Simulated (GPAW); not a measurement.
# PdPt (R-3m) in GPAW: single point with PBE

Aim: the single point of PdPt with PBE.

Everything below comes from runs of GPAW 26.7.0. Logs are shortened: lines on timing, memory, paths and dates and some standing lists are left out, and cuts for length are marked. The log counts tension as positive stress, the text compression.

## Step 1: The crystal as given

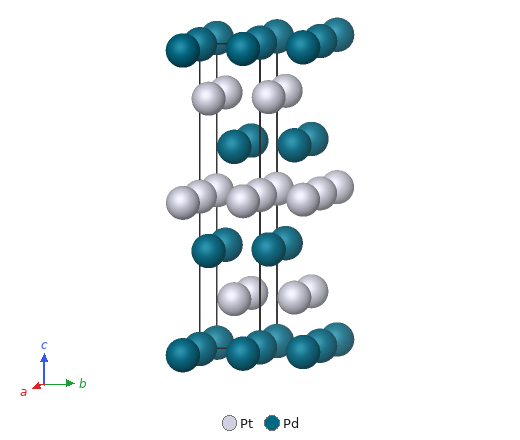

The structure, seen slightly off an axis (platinum light grey, palladium blue).

The cell comes from a database or a generator and needn't be the stable form of this composition.

## Step 2: Single point, PBE

Contents of run.py:

```python
from ase import Atoms
from ase.dft.bandgap import bandgap
from ase.io import write
from ase.units import GPa
from gpaw import GPAW, PW

atoms = Atoms(['Pt', 'Pd'],
              cell=[[1.3834012978, 0.7987071117, 4.5603668681],
                    [-1.3834012978, 0.7987071117, 4.5603668681],
                    [0.0, -1.5974142234, 4.5603668681]],
              scaled_positions=[[0.5, 0.5, 0.5],
                                [0.0, 0.0, 0.0]],
              pbc=True)

calc = GPAW(mode=PW(400),
            xc='PBE',
            kpts={'size': (9, 9, 9), 'gamma': True},
            occupations={'name': 'fermi-dirac', 'width': 0.05},
            nbands=29,
            maxiter=120,
            txt='gpaw.txt')
atoms.calc = calc
energy = atoms.get_potential_energy()
forces = atoms.get_forces()
stress = atoms.get_stress()
calc.write('gs.gpw')
write('result.traj', atoms)
print(f'Energy: {energy:.6f} eV')
print('Forces (eV/A):')
print(forces.round(4))
print('Stress (GPa):', (stress / GPa).round(3))
print('Fermi level:', round(calc.get_fermi_level(), 4), 'eV')
print(f'Gap: {bandgap(calc)[0]:.4f} eV, direct: {bandgap(calc, direct=True)[0]:.4f} eV')
```

Potentials or basis: GPAW PAW data sets (gpaw-data 1.2.1), pw.

Started as:

```console
$ OMP_NUM_THREADS=1 python run.py
```

gpaw.txt:

```text
__  _  _
 | _ |_)|_||  |
 |__||  | ||/\| - 26.7.0

Input parameters:
  mode=PW(ecut=400.0),
  kpts=MonkhorstPack(size=(9, 9, 9), gamma=True),
  maxiter=120,
  nbands=29,
  occupations=Occupations(name='fermi-dirac', width=0.05),
  xc=XC(name='PBE')

Diagonalizing LCAO Hamiltonian
Converting LCAO to pw mode

       Pt

       Pd

Atoms  # Å, Bohr magnetons
|   | symbol |        x |        y |        z |    initial magnetic moments |
|---|--------|----------|----------|----------|-----------------------------|
| 0 |     Pt | 0.000000 | 0.000000 | 6.840550 | ( 0.0000,  0.0000,  0.0000) |
| 1 |     Pd | 0.000000 | 0.000000 | 0.000000 | ( 0.0000,  0.0000,  0.0000) |

Unit cell  # Å
| periodic |         x |         y |        z |  lengths |    angles |
|----------|-----------|-----------|----------|----------|-----------|
|      yes |  1.383401 |  0.798707 | 4.560367 | 4.832047 | 33.272803 |
|      yes | -1.383401 |  0.798707 | 4.560367 | 4.832047 | 33.272803 |
|      yes |  0.000000 | -1.597414 | 4.560367 | 4.832047 | 33.272803 |

Number of symmetries: 12
Symmetry operations  # r_c * U_cc + t_c -> r_c
|    | kind |            matrix            |
|----|------|------------------------------|
|  0 |  E   |  1, 0, 0,  0, 1, 0,  0, 0, 1 |
|  1 |  σ   |  1, 0, 0,  0, 0, 1,  0, 1, 0 |
|  2 |  σ   |  0, 1, 0,  1, 0, 0,  0, 0, 1 |
|  3 |  C3  |  0, 1, 0,  0, 0, 1,  1, 0, 0 |
|  4 |  C3  |  0, 0, 1,  1, 0, 0,  0, 1, 0 |
|  5 |  σ   |  0, 0, 1,  0, 1, 0,  1, 0, 0 |
|  6 |  C2  |  0, 0,-1,  0,-1, 0, -1, 0, 0 |
|  7 |  S6  |  0, 0,-1, -1, 0, 0,  0,-1, 0 |
|  8 |  S6  |  0,-1, 0,  0, 0,-1, -1, 0, 0 |
|  9 |  C2  |  0,-1, 0, -1, 0, 0,  0, 0,-1 |
| 10 |  C2  | -1, 0, 0,  0, 0,-1,  0,-1, 0 |
| 11 |  i   | -1, 0, 0,  0,-1, 0,  0, 0,-1 |

BZ-sampling:
  Number of BZ points: 729
  Number of IBZ points: 85

  Monkhorst-Pack size: [9, 9, 9]
  Monkhorst-Pack shift: [0, 0, 0]

K-points  # in reciprocal-cell coordinates
|     |                                coordinates |     weight |
|-----|--------------------------------------------|------------|
|   0 | (  0.00000000,   0.00000000,   0.00000000) | 0.00137174 |
|   1 | (  0.11111111,   0.00000000,  -0.11111111) | 0.00823045 |
|   2 | (  0.11111111,   0.00000000,   0.00000000) | 0.00823045 |
|   3 | (  0.11111111,   0.11111111,  -0.11111111) | 0.00823045 |
|   4 | (  0.11111111,   0.11111111,   0.00000000) | 0.00823045 |
|   5 | (  0.11111111,   0.11111111,   0.11111111) | 0.00274348 |
|   6 | (  0.22222222,  -0.11111111,  -0.11111111) | 0.00823045 |
|   7 | (  0.22222222,   0.00000000,  -0.22222222) | 0.00823045 |
|   8 | (  0.22222222,   0.00000000,  -0.11111111) | 0.01646091 |
|   9 | (  0.22222222,   0.00000000,   0.00000000) | 0.00823045 |
| ... |                                            |            |
|  84 | (  0.44444444,   0.44444444,   0.44444444) | 0.00274348 |

Plane wave coefficients: 567
Cutoff: 400.0 eV

Spin-components: 1 (collinear spins)
Bands:           29
Projectors:      12
Spin-degeneracy: 2
Datatype:        complex128

Parallelization:
  kpt:    1
  domain: 1
  band:   1

Density:
  Valence electrons: 32.0
  Components: 1
  Grid points: [24 24 24]
  Charge: 0.0  # |e|

Potential:
  Grid points: [24 24 24]

species:
  Pt:
    name:    Platinum
    Z:       78.0
    valence: 16
    core:    62
    charge:  0.0  # [|e|]
    compensation charges:
      type: gauss
      rc: 0.41  # [Å]
      lmax: 2
    cutoffs:
      filter: 2.26  # [Å]
      core: 2.26  # [Å]
    projectors
    | kind |    occ | energy [eV] | rcut [Å] |
    |------|--------|-------------|----------|
    |   6s |  1.000 |      -5.628 |    1.307 |
    |   5p |  6.000 |     -56.051 |    1.371 |
    |   6p |  0.000 |      -0.845 |    1.371 |
    |   5d |  9.000 |      -6.153 |    1.307 |
    |    s |        |      21.583 |    1.307 |
    |    d |        |      21.058 |    1.307 |

    Using partial waves for Pt as LCAO basis

  Pd:
    name:    Palladium
    Z:       46.0
    valence: 16
    core:    30
    charge:  0.0  # [|e|]
    compensation charges:
      type: gauss
      rc: 0.38  # [Å]
      lmax: 2
    cutoffs:
      filter: 2.38  # [Å]
      core: 2.28  # [Å]
    projectors
    | kind |    occ | energy [eV] | rcut [Å] |
    |------|--------|-------------|----------|
    |   5s |  0.000 |      -3.315 |    1.228 |
    |   4p |  6.000 |     -51.209 |    1.360 |
    |   5p |  0.000 |      -0.314 |    1.360 |
    |   4d | 10.000 |      -4.047 |    1.228 |
    |    s |        |      23.896 |    1.228 |
    |    d |        |      23.165 |    1.228 |

    Using partial waves for Pd as LCAO basis

Reference energy: -637602.853486  # eV

eigensolver:
  PPCG
  Converge bands: occupied
  niter=2

density mixing:
  MSR1-Mixer
  Pratt-step length: 0.05
  Maximum mixing coefficient: 0.75
  Old densities: 10
  SVD Regularization: 0.005
  Good broyden scale: 1.0
  Trust region scale: 1.0
  Backstep threshold: 4.0
  History deletion threshold: 6.0
  Fourier metric: weight=20.0, sigma=0.015

occupation numbers:
  Fermi-Dirac:
    width: 0.0500  # eV

poisson solver:
  ecut: 3200.0  # eV

xc functional:
  name: PBE with 2 nearest neighbor stencil

convergence criteria:
- Maximum [total energy] change in last 3 cyles: 0.0005 eV / valence electron
- Maximum integral of absolute [dens]ity change: 0.0001 electrons / valence electron
- Maximum integral of absolute [eigenst]ate change: 4e-08 eV^2 / valence electron
maximum number of iterations: 120

SCF iterations
|iter     | |      energy | eigst |  dens |
|---------|-|-------------|-------|-------|
|iter:   1| |  -12.814964 | -0.01 |       |
|iter:   2| |  -11.578834 | -2.34 | -1.00 |
|iter:   3| |  -10.644305 | -2.06 | -1.10 |
|iter:   4| |  -10.429973 | -2.21 | -1.38 |
|iter:   5| |  -10.342356 | -3.30 | -1.63 |
|iter:   6| |  -10.332473 | -4.03 | -2.16 |
|iter:   7| |  -10.330209c| -3.97 | -2.45 |
|iter:   8| |  -10.330247c| -5.24 | -2.84 |
|iter:   9| |  -10.330288c| -6.22 | -3.56 |
|iter:  10| |  -10.330295c| -7.63c| -4.36c|

Converged in 10 steps
Energy contributions relative to reference atoms: (reference = -637602.853486)

Energy contributions:
  Kinetic:          -8.928882
  Coulomb:           2.312290
  Zero:             -0.612011
  External:          0.000000
  Xc:               -3.087653
  Entropy:          -0.028077
  Spinorbit:         0.000000
  ----------------------------
  Free energy:     -10.344333
  Extrapolated:    -10.330295

dipole moment: (-0.000000, -0.000000, -40.563316)  # |e|*Ang

Fermi level: 10.566
Eigenvalues  # (at kpt = [0.000, 0.000, 0.000])
| band index |      eig [eV] | occ [0-2] |
|------------|---------------|-----------|
|          0 |       -42.021 |     2.000 |
|        ... |               |           |
|          9 |         7.082 |     2.000 |
|         10 |         7.346 |     2.000 |
|         11 |         7.600 |     2.000 |
|         12 |         7.600 |     2.000 |
|         13 |         9.191 |     2.000 |
|         14 |         9.191 |     2.000 |
[... 8 lines left out ...]
|         23 |        31.698 |     0.000 |
|         24 |        31.900 |     0.000 |
|        ... |               |           |
|         28 |        37.951 |     0.000 |

No gap
No difference between direct/indirect transitions

Forces  # eV/Ang
|       x |        y |       z |
|---------|----------|---------|
| 0.00000 | -0.00000 | 0.00000 |  # Pt   0
| 0.00000 |  0.00000 | 0.00000 |  # Pd   1

Stress tensor  # eV/Ang^3
|         x |         y |         z |
|-----------|-----------|-----------|
| -0.010792 | -0.000000 | -0.000000 |
|  0.000000 | -0.010792 |  0.000000 |
| -0.000000 |  0.000000 | -0.006349 |

# Writing to gs.gpw (mode='')
```

It took 55 s on 1 thread of Arm Neoverse V2, shared host; peak memory 0.21 GiB.

The run converged, but some of its settings lie outside the range that counts as converged, so its numbers aren't taken as properties of the crystal.

What came out:

| Quantity | Value |
| --- | --- |
| Free energy | -10.3443 eV |
| Pressure | 1.5 GPa |
| Band gap on the k mesh | none (metal or under the smearing width) |

Caveat: the cutoff is short for stress and forces, so pressures can be off by a GPa or more; the program warned that so skewed a cell can give wrong results.
